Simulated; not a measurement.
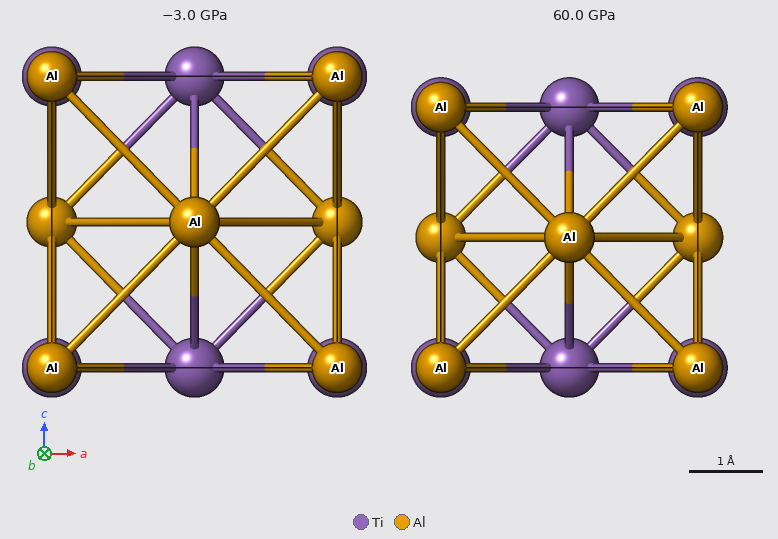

Crystalline TiAl₂ (set up in Cmmm), relaxed (cell and atoms) at several target pressures. The picture shows the first and the last member. The picture is a ball-and-stick view of the conventional cell (2 times the calculation's cell), seen along the b axis. Lengths and directions refer to the drawn axes.

Computed with an electronic-structure code: DFT r2SCAN, scalar-relativistic, plane waves, PAW. Set-up: plane-wave cutoff 500 eV; k-point mesh 10 × 10 × 10; occupations gaussian; smearing width 0.1 eV; no spin polarisation; cell and atoms relaxed; force threshold 0.008 eV/Å.

```tsv
pressure (GPa)	volume (Å³/atom)	a (Å)	b (Å)	c (Å)
−3.0	16.143	3.948	12.175	4.030
0.0	15.714	3.913	12.068	3.993
3.0	15.336	3.882	11.973	3.959
8.0	14.790	3.836	11.834	3.910
15.0	14.159	3.781	11.668	3.851
30.0	?	?	?	?
60.0	11.739	3.556	10.991	3.605
```

> One row is withheld. What does the calculation give there?

Murnaghan's form V = V₀(1 + B′P/B₀)^(−1/B′), with V₀ = 15.714 Å³ from the row at zero pressure, fits the other rows with B₀ = 119 GPa and B′ = 3.48 (largest miss 0.009 Å³). At 30.0 GPa it gives 15.714 × (1 + 3.48 × 30.0/119)^(−1/3.48) = 13.112 Å³ per atom. The calculation gives 13.125 Å³/atom (a = 3.688 Å, b = 11.390 Å, c = 3.749 Å). The estimate is 0.013 Å³/atom too low. From the first member to the last: Ti–Ti 3.018 → 2.698 Å, Al–Al 2.914 → 2.596 Å, Al–Al 2.886 → 2.579 Å.

The whole series:

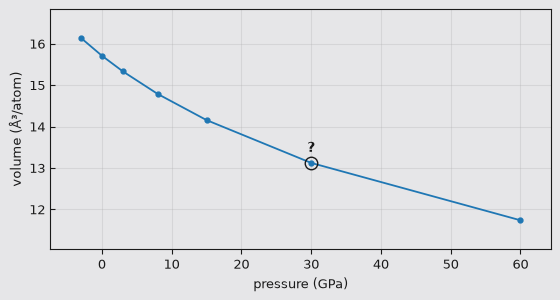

Timing: 7 of the runs behind this (inputs of 6 atoms) took 2.8 to 6.3 min of wall time each (median 3.1 min), on one thread of AMD EPYC 7R43 (Zen 3) or Arm Neoverse N1. Of these: r2SCAN cell relaxation, 6.3 min. Launch command: `dft run input.yaml --threads 1 --pin off --max-ram 2560MiB --backend cpu --events-out ev --progress --plain --runs-dir out`. The hosts were shared with other jobs. The program was a development build.
